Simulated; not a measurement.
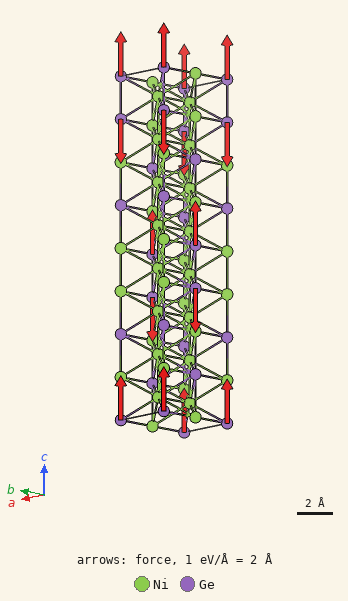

Starting geometry of an interface cell of composition Ni₃Ge with the computed forces as red arrows. Style: ball-and-stick. Shown: the cell of the calculation, from a free direction.

Case: antiphase boundary on (1 1 0), shift by [0.5, 0.5, 0] of the cube.

All numbers below come from an electronic-structure code, DFT PBE, scalar-relativistic, plane waves, PAW. Set-up: plane-wave cutoff 420 eV; k-point mesh 10 × 8 × 2; occupations gaussian; smearing width 0.1 eV; no spin polarisation; cell relaxed at fixed a, b, alpha, beta, gamma; force threshold 0.02 eV/Å; at most 45 steps.

Is this structure relaxed? If not, where do the atoms go?

It isn't relaxed: the largest force vector, on Ge atoms, is 1.33 eV/Å. The atoms end up moving mostly along the starting forces (cosine between the two patterns 0.94). The energy falls by 0.283 eV per cell of the calculation in 4 accepted moves (5 points after the start). Largest force component: 1.3 eV/Å at the start, 0.00086 eV/Å at the end. The pressure goes from 0.98 to −0.32 GPa. The SCF was repeated once at an unchanged geometry on a basis and grid sized afresh for the cell, which shifted the energy by 1.0 meV per cell of the calculation at most. The largest moves relative to the cell, 0.10 Å, are those of Ge atoms. By element the largest moves are Ge 0.10 Å, Ni 0.04 Å. The volume changes by +0.7 %, with a unchanged at 3.578 Å, b unchanged at 5.060 Å, c 20.240 → 20.389 Å (+0.7 %). Near-neighbour distances that change, for instance: Ge–Ge 2.530 → 2.759 Å, Ge–Ni 2.530 → 2.593 Å, Ge–Ni 2.530 → 2.480 Å, Ni–Ni 2.530 → 2.557 Å.

Timing: the PBE cell relaxation behind this (32 atoms in its input) took 22 min (wall time) on 4 threads of Arm Neoverse V2, with a peak memory of 6 GiB. The command was `dft run input.yaml --threads 4 --pin off --max-ram 11264MiB --backend cpu --events-out ev --progress --plain --runs-dir out`. The host was shared, so the time is rough. The program was a development build.
